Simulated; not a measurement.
**Two runs on NbIr**

System: NbIr (2 atoms in the cell).
Method of run 1: Kohn-Sham DFT of a periodic cell, LDA, built-in PAW, no spin polarisation.

The structure derives from an entry of the Crystallography Open Database. Text and figures count atoms from 1; the logs count them from 0 in places.

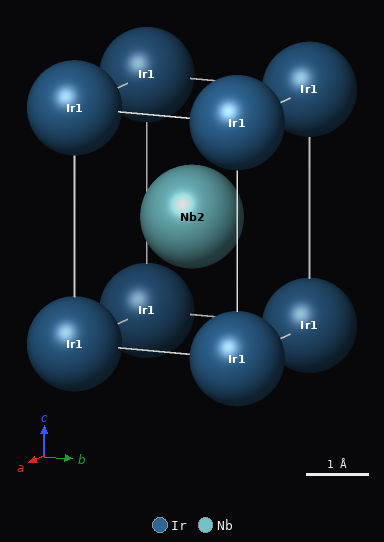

**Figure 1.** The structure (spheres-only view of the cell of the calculation, seen slightly off an axis; atoms are numbered from 1 in the order of the input).

The input, run 1:
```yaml
crystal:
  lattice:
    - [2.8878563079, 0.0, 0.0]
    - [0.0, 2.8878563079, 0.0]
    - [0.0, 0.0, 3.9118084581]
  atoms:
    - { symbol: Ir, position: [0.0, 0.0, 0.0] }
    - { symbol: Nb, position: [0.5, 0.5, 0.5] }
hamiltonian:
  xc: lda
  pseudopotentials: { kind: paw }
kpoints:
  mp_grid: { grid: [9, 9, 7] }
scf:
  occupations: { method: fermi_dirac, width: 0.05 }
output:
  forces: true
  stress: true
  eigenvalues: true
```

Command:
```bash
dft run input.yaml --threads 2 --pin off --max-ram 5632MiB --backend cpu --events-out ev --progress --plain --runs-dir out
```

Hardware: 2 threads of Arm Neoverse V1, 24 GiB of memory available, shared host.

Output, shortened to warnings, some set-up lines, iterations and results (run 1):
```
Basis set: ecut = 420 eV, 633 PW (Γ)
Symmetry: 16 space group operations
k-points: 60 of 567
Initial density: superposition of atomic densities (neutral atoms: chi_scale 0, normalization atom), corrected by the library's trained network
[...]
SCF iter   1: F=—  HF=-16106.955764 eV  |F-HF|=—  |Δ(HF+E_count)|=         —  Δρ=7.97e-3  dr2=1.70e-2  ethr=1.77e-3  ⟨swp⟩=4.3  Hψ=4590  notcnv=0
SCF iter   2: F=—  HF=-16106.955449 eV  |F-HF|=—  |Δ(HF+E_count)|=   3.15e-4  Δρ=4.68e-3  dr2=6.28e-3  ethr=5.67e-5  ⟨swp⟩=1.3  Hψ=1649  notcnv=0
SCF iter   3: F=—  HF=-16106.954647 eV  |F-HF|=—  |Δ(HF+E_count)|=   8.02e-4  Δρ=3.36e-4  dr2=4.08e-5  ethr=2.09e-5  ⟨swp⟩=2.4  Hψ=1447  notcnv=0
SCF iter   4: F=—  HF=-16106.954644 eV  |F-HF|=—  |Δ(HF+E_count)|=   3.06e-6  Δρ=8.22e-5  dr2=1.79e-6  ethr=1.36e-7  ⟨swp⟩=2.1  Hψ=1580  notcnv=0
SCF iter   5: F=-16106.954643 eV  HF=-16106.954644 eV  |F-HF|=6.73e-8  |Δ(HF+E_count)|=   2.80e-7  Δρ=1.74e-5  dr2=9.39e-8  ethr=5.97e-9  ⟨swp⟩=2.5  Hψ=1848  notcnv=0
SCF iter   6: F=-16106.954644 eV  HF=-16106.954644 eV  |F-HF|=1.18e-10  |Δ(HF+E_count)|=   3.17e-8  Δρ=4.19e-6  dr2=1.58e-9  ethr=3.13e-10  ⟨swp⟩=2.3  Hψ=3901  notcnv=0
SCF 1 converged in 6 iterations: F = -16106.954644 eV  dr2 = 1.58e-9
SCF converged after 6 iterations
Free energy (F): -16106.954644 eV
Harris-Foulkes:  -16106.954644 eV  (|F-HF|=1.18e-10)
Internal energy: -16106.937476 eV  (E = F + TS)
E sigma→0 (E₀):  -16106.946060 eV
Entropy (-TS):   -0.017168 eV (-8.584 meV/atom)
Fermi energy:    20.493490 eV
--- Per-component energies (eV) ---
  E_band       = -197.292497
  E_kinetic    = 1015.967480
  E_local      = -1935.139167  (includes V_loc(G=0)·N_el)
  E_nonlocal   = 203.127680
  E_hartree    = 689.746902
  E_xc         = -440.489577
  E_vxc        = -512.037384  (∫ρ·V_xc dr)
  E_paw        = -11917.889794  (= ΣΔE_a)
  E_vpaw       = -348.704934  (= ΣTr[D̂ρ^β])
  E_aug_tail   = 0.000059  (compensation charges beyond the density's cutoff)
  E_ewald      = -3723.098356
  E_core_change = 0.837297  (= ΣΔE_core)
  E_smearing   = -0.017168  (= −TS)
  E_closure    = -0.000000  (closes the sum)
  Σ components = -16106.954644   (vs F -16106.954644, Δ=0.00e0)
--- Forces (eV/Å), atoms counted from 1 ---
  atom   1  Ir    -0.00000000    -0.00000000     0.00000000
  atom   2  Nb     0.00000000     0.00000000     0.00000000
  max |Σ_I F_I| component: 2.23e-29 eV/Å
--- Stress (GPa, compression-positive) ---
      -16.945017       0.000000       0.000000
        0.000000     -16.945017       0.000000
        0.000000       0.000000     -15.902245
  P = ⅓ Tr σ = -16.5974 GPa (-165.974 kbar)
```

Run 2 used a changed input.

The two runs side by side:

| quantity | run 1 | run 2 |
| --- | --- | --- |
| outcome | converged | converged |
| free energy per atom (eV) | −8053.4773 | −8147.7473 |
| energy per atom, smearing taken to zero (eV) | −8053.4730 | −8147.7429 |
| gap on the mesh (eV) | 0.00 | 0.00 |
| pressure (GPa) | −16.60 | −12.06 |
| largest force (eV/Å) | 0.000 | 0.000 |
| SCF iterations | 6 | 6 |
| irreducible k-points | 60 | 60 |
| plane waves at Γ | 633 | 633 |
| wall time (shared host) | 1.1 s | 1.1 s |

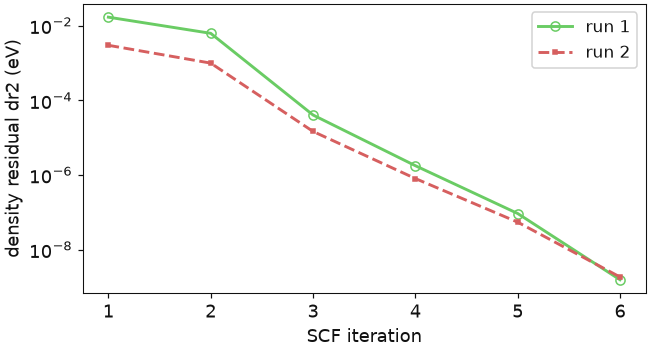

**Figure 2.** Convergence of the two runs: density residual dr2 against the SCF iteration. Run 1 takes 6 iterations in all, and run 2 takes 6.

Which change of the input explains these differences?

The change (lines with − go, lines with + come):
```diff
-  xc: lda
+  xc: pbesol
```

The total energies belong to different methods, so their difference says nothing on which is more stable or more accurate. The pressure goes from −16.60 to −12.06 GPa. The functional changes from LDA to PBEsol. Along LDA, PBEsol, PBE and RPBE the binding weakens and the preferred volume grows, so the same cell is under more pressure with the later ones. The number of SCF iterations is the same.

Output, shortened to warnings, some set-up lines, iterations and results (run 2):
```
Basis set: ecut = 420 eV, 633 PW (Γ), exchange–correlation on 40×40×54 points (8 copies of the dense FFT grid, shifted against one another)
Symmetry: 16 space group operations
k-points: 60 of 567
Initial density: superposition of atomic densities (neutral atoms: chi_scale 0, normalization atom), corrected by the library's trained network
[...]
SCF iter   1: F=—  HF=-16295.493049 eV  |F-HF|=—  |Δ(HF+E_count)|=         —  Δρ=4.31e-3  dr2=3.00e-3  ethr=1.77e-3  ⟨swp⟩=4.3  Hψ=4590  notcnv=0
SCF iter   2: F=—  HF=-16295.494508 eV  |F-HF|=—  |Δ(HF+E_count)|=   1.46e-3  Δρ=2.51e-3  dr2=1.00e-3  ethr=9.99e-6  ⟨swp⟩=2.0  Hψ=2013  notcnv=0
SCF iter   3: F=—  HF=-16295.494537 eV  |F-HF|=—  |Δ(HF+E_count)|=   2.86e-5  Δρ=2.05e-4  dr2=1.48e-5  ethr=3.34e-6  ⟨swp⟩=2.7  Hψ=1701  notcnv=0
SCF iter   4: F=—  HF=-16295.494507 eV  |F-HF|=—  |Δ(HF+E_count)|=   3.00e-5  Δρ=6.30e-5  dr2=8.11e-7  ethr=4.92e-8  ⟨swp⟩=2.3  Hψ=1644  notcnv=0
SCF iter   5: F=-16295.494507 eV  HF=-16295.494507 eV  |F-HF|=3.13e-8  |Δ(HF+E_count)|=   1.26e-7  Δρ=1.57e-5  dr2=5.51e-8  ethr=2.70e-9  ⟨swp⟩=2.2  Hψ=1954  notcnv=0
SCF iter   6: F=-16295.494507 eV  HF=-16295.494507 eV  |F-HF|=1.38e-9  |Δ(HF+E_count)|=   4.37e-9  Δρ=2.62e-6  dr2=1.87e-9  ethr=1.84e-10  ⟨swp⟩=2.3  Hψ=3890  notcnv=0
SCF 1 converged in 6 iterations: F = -16295.494507 eV  dr2 = 1.87e-9
SCF converged after 6 iterations
Free energy (F): -16295.494507 eV
Harris-Foulkes:  -16295.494507 eV  (|F-HF|=1.38e-9)
Internal energy: -16295.477263 eV  (E = F + TS)
E sigma→0 (E₀):  -16295.485885 eV
Entropy (-TS):   -0.017244 eV (-8.622 meV/atom)
Fermi energy:    20.652822 eV
--- Per-component energies (eV) ---
  E_band       = -192.553418
  E_kinetic    = 1015.053380
  E_local      = -1925.892046  (includes V_loc(G=0)·N_el)
  E_nonlocal   = 196.268177
  E_hartree    = 688.151281
  E_xc         = -440.464884
  E_vxc        = -511.505392  (∫ρ·V_xc dr)
  E_paw        = -12105.948879  (= ΣΔE_a)
  E_vpaw       = -342.780561  (= ΣTr[D̂ρ^β])
  E_aug_tail   = 0.000071  (compensation charges beyond the density's cutoff)
  E_ewald      = -3723.098356
  E_core_change = 0.453994  (= ΣΔE_core)
  E_smearing   = -0.017244  (= −TS)
  E_closure    = 0.000000  (closes the sum)
  Σ components = -16295.494507   (vs F -16295.494507, Δ=0.00e0)
--- Forces (eV/Å), atoms counted from 1 ---
  atom   1  Ir    -0.00000000     0.00000000     0.00000000
  atom   2  Nb     0.00000000    -0.00000000     0.00000000
  max |Σ_I F_I| component: 2.76e-30 eV/Å
--- Stress (GPa, compression-positive) ---
      -12.382745       0.000000       0.000000
        0.000000     -12.382745       0.000000
        0.000000       0.000000     -11.406557
  P = ⅓ Tr σ = -12.0573 GPa (-120.573 kbar)
```

For both runs: Spin–orbit coupling is left out, which matters for Ir. For run 1: The cell is under a tension of 16.6 GPa at this level, so it is not at its volume of zero pressure. For run 2: The cell is under a tension of 12.1 GPa at this level, so it is not at its volume of zero pressure.
